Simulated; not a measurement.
AlP: single-point calculation

System: AlP (P6₃mc, 4 atoms in the cell).
Method: DFT PBE, scalar-relativistic, plane waves, PAW, no spin polarisation.

The structure derives from a Materials Project entry. Figures and captions count atoms from 1; the log counts them from 0 in places.

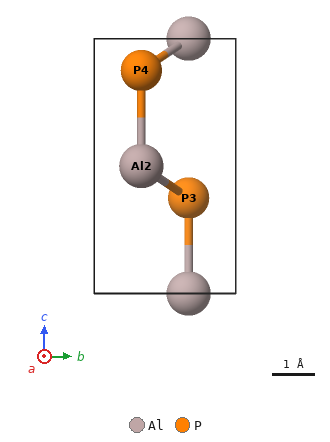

*The input geometry (ball-and-stick view of the cell of the calculation, along the a axis; atoms are numbered from 1 in the order of the input).*

Near neighbours in the crystal (not all of them lie inside the picture): Al has 4 P at 2.31 to 2.41 Å; P has 4 Al at 2.31 to 2.41 Å.

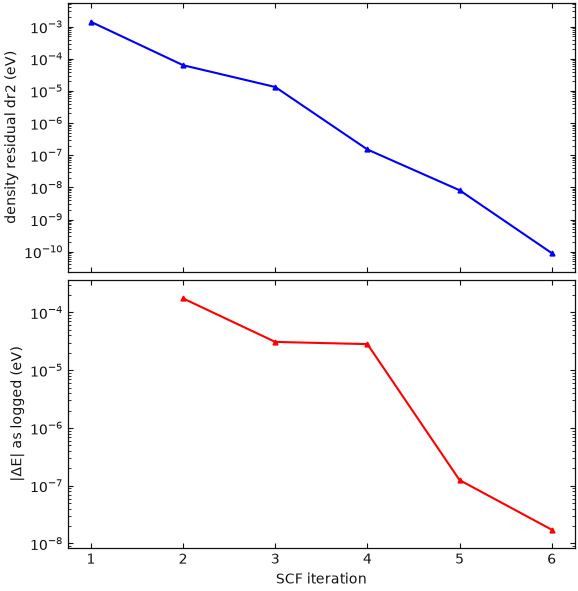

*Convergence of the self-consistent field: density residual dr2 and size of the energy change against the SCF iteration.*

The residual falls at every step.

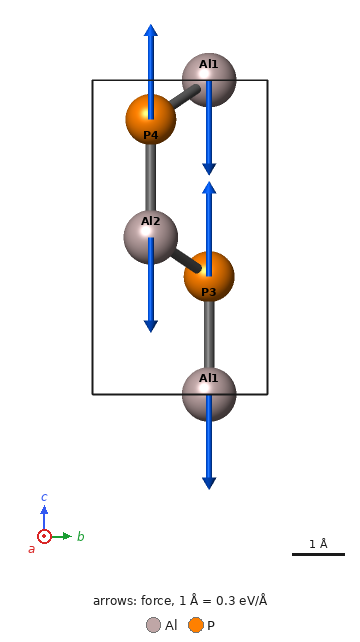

*Forces on the atoms as blue arrows (ball-and-stick view of the cell of the calculation, along the a axis; atoms are numbered from 1 in the order of the input).*

The largest act on Al1, Al2 (0.56 eV/Å); P3, P4 (0.56 eV/Å). The geometry is not a stationary point of this energy.

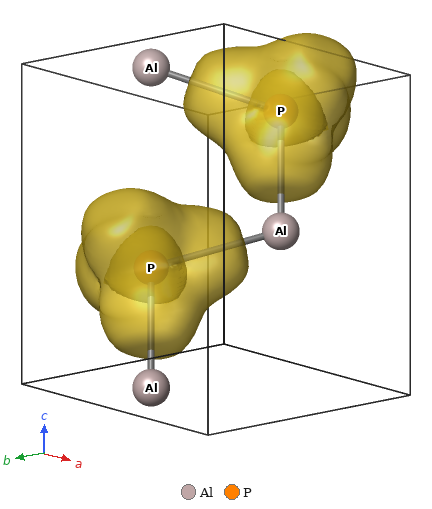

*Isosurface of the ELF at 0.7 (yellow), seen at an oblique angle. Only the valence region is drawn (cores and ρ < 0.01 e/Å³ removed). Sticks mark near contacts. The outline is the cell set on symmetry axes.*

Along the contacts the grid gives the following. Al–P (2.41 Å): the ELF peaks at about 0.95 between the atoms, which marks a shared electron pair. The fields are those of the smooth PAW valence density.

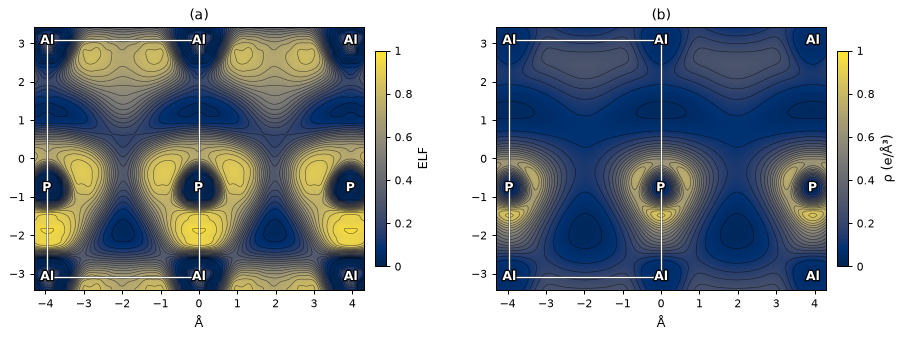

*(a) electron localisation function; (b) valence charge density (pseudo) on the (100) plane of the conventional cell.*

Atoms in the plane: Al and P. Away from the nuclei the density in this plane falls to 0.03 e/Å³ at its lowest.

The input that produced these results follows, with the program's output.

Input
```yaml
crystal:
  lattice:
    - [3.9557092477, 0.0, 0.0]
    - [-1.9778546239, 3.4257446985, 0.0]
    - [0.0, 0.0, 6.1573994298]
  atoms:
    - { symbol: Al, position: [0.3333333333, 0.6666666667, 4.36917e-05] }
    - { symbol: Al, position: [0.6666666667, 0.3333333333, 0.5000436917] }
    - { symbol: P, position: [0.3333333333, 0.6666666667, 0.3749563083] }
    - { symbol: P, position: [0.6666666667, 0.3333333333, 0.8749563083] }
basis:
  ecutwfc: 420
kpoints:
  mp_grid: { grid: [9, 9, 4] }
hamiltonian:
  xc: pbe
scf:
  occupations: { method: gaussian, width: 0.05 }
output:
  forces: true
  stress: true
  eigenvalues: true
  write_density: true
  write_potential: true
  elf: true
  volumetric_format: npy
```

Run as:
```bash
dft run input.yaml --threads 1 --pin off --max-ram 2048MiB --backend cpu --events-out ev --progress --plain --runs-dir out
```

Log
```
Engine: dft, aarch64-unknown-linux-gnu
Pseudopotentials: kind: paw
Pseudopotential: Al, paw, valence charge 3, recommended cutoff 420 eV (normal), Al.paw
Pseudopotential: P, paw, valence charge 5, recommended cutoff 420 eV (normal), P.paw
Functional definition: PBE
  parameter kappa = 0.804
  parameter beta = 0.06672455060314922
  exchange = pbe_x(kappa = kappa, mu = beta*pi^2/3)
  correlation = pbe_c(beta = beta)
Crystal: 4 atoms, lattice volume = 83.440 Å³
Basis set: ecut = 420 eV, 1653 PW (Γ), exchange–correlation on 54×54×90 points (8 copies of the dense FFT grid, shifted against one another)
Bands: 12, of which v1, the nominal top of the filled ones, is band 8 counted from 1 (7 counted from 0)
Symmetry: 12 space group operations
Space group: P63mc (ITA 186), of the structure as read, at distance tolerance 4.4e-5 Å
k-points: 36 of 324 (time reversal used)
Non-local potential: Al, projectors of the file, l = 0: 2, l = 1: 2, l = 2: 1
Non-local potential: P, projectors of the file, l = 0: 2, l = 1: 2, l = 2: 2
PAW form: soft (Blöchl's): semilocal exchange-correlation on the pseudo side does not see the compensation charge
PAW one-centre angular grid: Al, 110 points (default); XC on 64 Gauss nodes
PAW one-centre angular grid: P, 110 points (default); XC on 64 Gauss nodes
Initial density: superposition of atomic densities (neutral atoms: chi_scale 0, normalization atom), corrected by the library's trained network
Initial wavefunctions: pseudopotential atomic-orbital guess
Functional: x = pbe(κ = 0.804, μ = 0.2195149727645171), c = pbe(β = 0.06672455060314922)
SCF iter   1: F=—  HF=-2588.783862 eV  |F-HF|=—  |Δ(HF+E_count)|=         —  Δρ=1.09e-3  dr2=1.42e-3  ethr=1.77e-3  ⟨swp⟩=7.2  Hψ=3443  notcnv=0
preconditioner: auto → none  [insulator: Δε(μ)=1.794 eV  Ē_g=8.375 eV  σ=0.050 eV  W_gap=1.00  n_scr=10 (ndim 8)  ℏωp=16.3 eV  f_vac=0.000  D(μ)=0.00/eV (n_scr^D=0)  ε∞_Penn≈4.8]
SCF iter   2: F=—  HF=-2588.783687 eV  |F-HF|=—  |Δ(HF+E_count)|=   1.75e-4  Δρ=3.68e-4  dr2=6.34e-5  ethr=8.86e-6  ⟨swp⟩=2.8  Hψ=1087  notcnv=0
SCF iter   3: F=—  HF=-2588.783717 eV  |F-HF|=—  |Δ(HF+E_count)|=   3.09e-5  Δρ=1.64e-4  dr2=1.33e-5  ethr=3.96e-7  ⟨swp⟩=2.6  Hψ=704  notcnv=0
SCF iter   4: F=—  HF=-2588.783746 eV  |F-HF|=—  |Δ(HF+E_count)|=   2.83e-5  Δρ=1.41e-5  dr2=1.51e-7  ethr=8.31e-8  ⟨swp⟩=2.1  Hψ=693  notcnv=0
iter 5 did not close the SCF: its close was put off for the readings that it lacked (scf_convergence_deferred on its scf_iter line)
SCF iter   5: F=-2588.783746 eV  HF=-2588.783746 eV  |F-HF|=1.52e-8  |Δ(HF+E_count)|=   1.25e-7  Δρ=4.26e-6  dr2=8.15e-9  ethr=9.45e-10  ⟨swp⟩=2.3  Hψ=779  notcnv=0
SCF iter   6: F=-2588.783746 eV  HF=-2588.783746 eV  |F-HF|=1.24e-10  |Δ(HF+E_count)|=   1.73e-8  Δρ=3.50e-7  dr2=9.01e-11  ethr=5.09e-11  ⟨swp⟩=7.5  Hψ=3255  notcnv=0
SCF 1 converged in 6 iterations: F = -2588.783746 eV  dr2 = 9.01e-11
  greatest PAW one-centre occupation: 0.780 electrons in one spin orbital (limit 2), on the P atom at site 3 (counted from 0), in its partial waves of l = 0
SCF converged after 6 iterations
Free energy (F): -2588.783746 eV
Harris-Foulkes:  -2588.783746 eV  (|F-HF|=1.24e-10)
Internal energy: -2588.783746 eV  (E = F + TS)
E sigma→0 (E₀):  -2588.783746 eV
Fermi energy:    5.796958 eV
--- Per-component energies (eV) ---
  E_band       = 6.867601
  E_kinetic    = 186.542979
  E_local      = -170.423038  (includes V_loc(G=0)·N_el)
  E_nonlocal   = 88.939062
  E_hartree    = 51.984269
  E_xc         = -202.635149
  E_vxc        = -179.546852  (∫ρ·V_xc dr)
  E_paw        = -2073.684821  (= ΣΔE_a)
  E_vpaw       = -22.613151  (= ΣTr[D̂ρ^β])
  E_aug_tail   = 0.000002  (compensation charges beyond the density's cutoff)
  E_ewald      = -469.507050
  E_smearing   = -0.000000  (= −TS)
  E_closure    = 0.000000  (closes the sum)
  Σ components = -2588.783746   (vs F -2588.783746, Δ=0.00e0)
--- Forces (eV/Å), atoms counted from 1 ---
  atom   1  Al    -0.00000000    -0.00000000    -0.56259511
  atom   2  Al     0.00000000     0.00000000    -0.56259511
  atom   3  P     -0.00000000    -0.00000000     0.56259476
  atom   4  P     -0.00000000     0.00000000     0.56259476
  max |Σ_I F_I| component: 6.98e-7 eV/Å
--- Stress (GPa, compression-positive) ---
       -2.849543      -0.000000      -0.000000
        0.000000      -2.849543       0.000000
       -0.000000       0.000000       7.035673
  P = ⅓ Tr σ = 0.4455 GPa (4.455 kbar)
--- Band table (eV; the first three rows and the last of 36) ---
  k-point 0: bands = ["-6.5716", "-4.7243", "-0.6100", "3.7751", "3.7751", "4.8719", "4.8719", "4.8953", "6.7873", "8.0778", "8.9087", "8.9087"]
  k-point 1: bands = ["-6.3857", "-5.1423", "0.1425", "3.7355", "3.9078", "3.9078", "4.6761", "4.6761", "7.0430", "8.4949", "9.0161", "9.0161"]
  k-point 2: bands = ["-5.8599", "-5.8599", "1.8182", "1.8182", "4.2614", "4.2614", "4.2614", "4.2614", "7.7617", "7.7617", "9.4583", "9.4583"]
  k-point 35: bands = ["-4.4948", "-4.4948", "-0.3356", "-0.3356", "1.5928", "1.5928", "3.8491", "3.8491", "8.2469", "8.2469", "9.8937", "9.8937"]
```

Results in brief

```json
{"quantity": "outcome", "value": "converged"}
{"quantity": "space group (tolerance 0.01 Å)", "value": "P6₃mc (186)"}
{"quantity": "electrons treated", "value": "16"}
{"quantity": "free energy", "value": "−2588.7837 eV"}
{"quantity": "Fermi energy", "value": "5.797 eV"}
{"quantity": "gap on the k-point mesh", "value": "1.81 eV"}
{"quantity": "pressure", "value": "0.45 GPa"}
{"quantity": "largest force (length of the vector)", "value": "0.563 eV/Å"}
{"quantity": "hardware", "value": "1 thread of Arm Neoverse V1, 24 GiB of memory available, shared host"}
{"quantity": "wall time", "value": "5.6 s"}
{"quantity": "peak memory", "value": "0.34 GiB"}
```
